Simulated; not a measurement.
System: Ag (space group Im-3m).

Computed with an electronic-structure code: plane-wave DFT, no spin polarisation; energies at scaled volumes of the given cell, shape and fractions fixed, counted from the fit's minimum, third-order Birch-Murnaghan fit. All runs: no spin polarisation.

occupations Fermi–Dirac; smearing width 0.05 eV; potentials built-in PAW.

Settings that differ: HSE06: density cutoff 1680 eV, wave cutoff 420 eV, k mesh 6×6×6; r2SCAN: density cutoff 2000 eV, wave cutoff 500 eV, k mesh 11×11×11.

Describe the result: the energy against volume, with one curve for each functional. The cases: HSE06; r2SCAN.

The fitted equilibrium volumes, smallest first, are r2SCAN 17.420, HSE06 17.987 Å³/atom. The fitted bulk moduli, smallest first, are HSE06 73, r2SCAN 102 GPa.

HSE06:
```
volume (Å³/atom)  energy (meV/atom)
           17.06              12.45
           17.43               4.21
           17.79               0.50
           18.15               0.45
           18.52               3.32
           18.88               8.71
           19.24              16.70
```

r2SCAN:
```
volume (Å³/atom)  energy (meV/atom)
           17.06               2.41
           17.43               0.00
           17.79               2.40
           18.15               8.97
           18.52              19.20
           18.88              32.57
           19.24              48.69
```

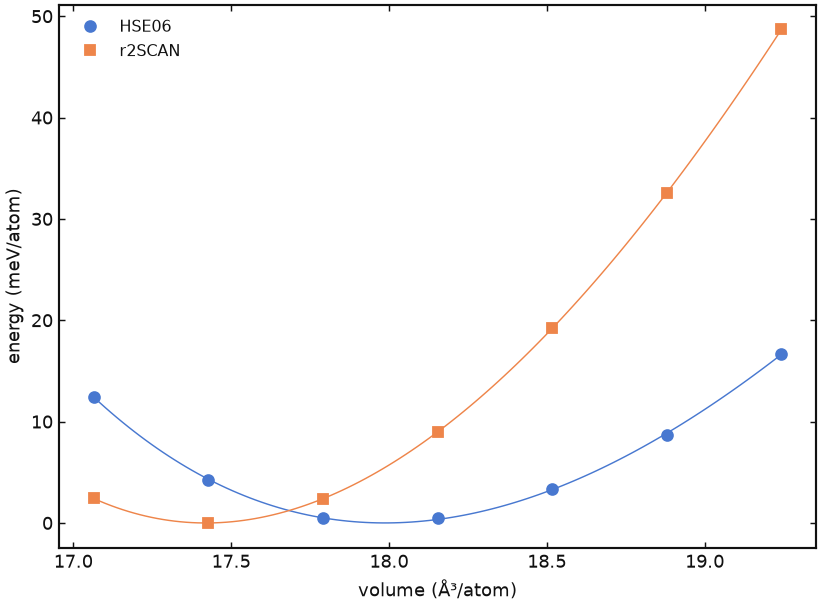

Note: coarse k mesh (HSE06).

Cost: 16 timed runs behind this took 2.6 to 66 s of wall time each (median 8.8 s), on 2 threads of AMD EPYC 7R13 (Zen 3) or Intel Xeon at 2.5 GHz (Skylake/Cascade Lake), plus one NVIDIA H100 GPU for 7 of the runs. Of these: r2SCAN single point (7 runs), 2.6 to 3.9 s each on 2 threads; HSE06 equation of state, 66 s on 2 threads. The times give a sense of scale, and aren't a controlled comparison. The hosts were shared, so the times are rough. The program was a development build.
